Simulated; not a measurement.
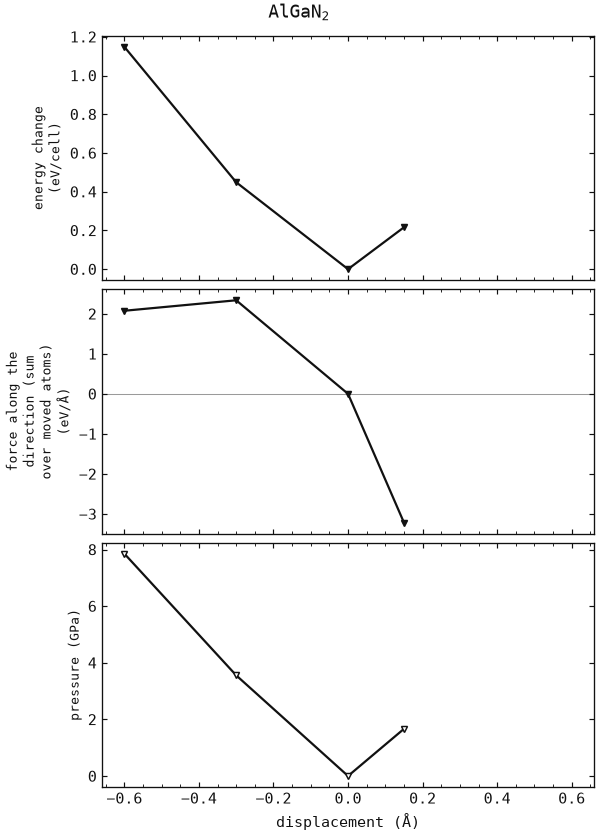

The plot gives the computed energy change, force along the direction (sum over moved atoms) and pressure against displacement for AlGaN₂, space group P3m1 (No. 156).

Starting cell:
```
CELL_PARAMETERS angstrom
3.14336 0.00000 0.00000
-1.57168 2.72223 0.00000
0.00000 0.00000 5.09305
ATOMIC_POSITIONS crystal
Al 0.00000 0.00000 0.99931
Ga 0.66667 0.33333 0.49730
N 0.66667 0.33333 0.11220
N 0.00000 0.00000 0.62758
```

Method: one atom of a crystal moved along a line, all else fixed, by plane-wave density functional theory with PAW datasets, free energies less that of the undisturbed cell, pressure positive in compression; scalar-relativistic. Level: r2SCAN, no spin polarisation.

| setting | value |
| --- | --- |
| wave cutoff | 500 eV |
| k mesh | 12×12×6 |
| occupations | Gaussian |
| smearing width | 0.05 eV |
| k shift | (0, 0, 0) (mesh steps) |
| start | relaxed |
| moved atom | 3 |
| direction | (−0.8256, −0.4767, −0.302) (Cartesian unit vector) |

The points at displacement 0.45 Å and 0.60 Å are left out of the plot. What values does the calculation give there?

```
displacement (Å)  energy change (eV/cell)  force along the direction (sum over moved atoms) (eV/Å)  pressure (GPa)
            0.45                     3.22                                                    -20.3            23.6
            0.60                     7.68                                                    -41.6            52.9
```

Limits of the calculation: atoms far too close at some points of the scan.

Cost: 6 of the runs behind this (r2SCAN single point; inputs of 4 atoms) took 4.4 to 85 s of wall time each (median 64 s), on 1 to 2 threads of Intel Xeon 6975P-C (Granite Rapids) or Intel Xeon at 2.5 GHz (Skylake/Cascade Lake). Launch command of the longest: `dft run input.yaml --threads 1 --pin off --max-ram 2560MiB --backend cpu --events-out ev --progress --plain --runs-dir out`. The hosts were shared, so the times are rough. The program was a development build.
